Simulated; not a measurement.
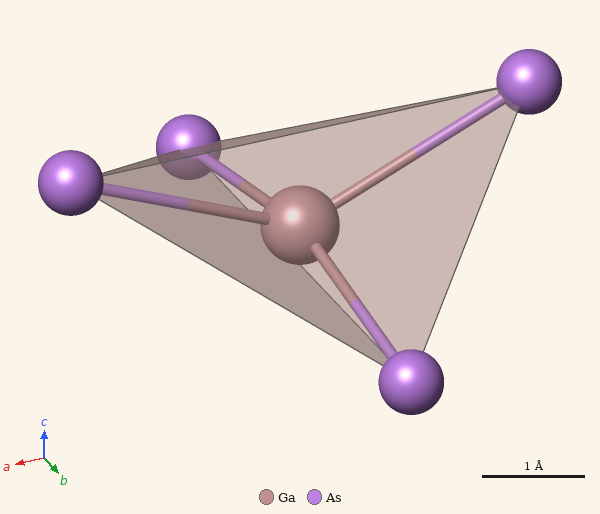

Coordination of Ga in GaAs (Imm2). The shape measure S (0 to 100) is the computed least-squares distance from an ideal polyhedron; S = 0 means ideal. The structure is a calculation's input; it may be strained or unrelaxed.

Name the coordination polyhedron and say how regular it is.

Answer. GaAs4: a strongly distorted see-saw (coordination number 4, S = 4.13; next best square plane, S = 8.1).

How long are the bonds?

Answer. 2 × Ga–As 2.67 Å and 2 × Ga–As 2.69 Å. The next neighbour, not counted, lies at 2.97 Å.

Cost: the LDA single point behind this (2 atoms in its input) was stopped at its time limit after 43 s of wall time on one thread (processor not recorded). The program was a development build.
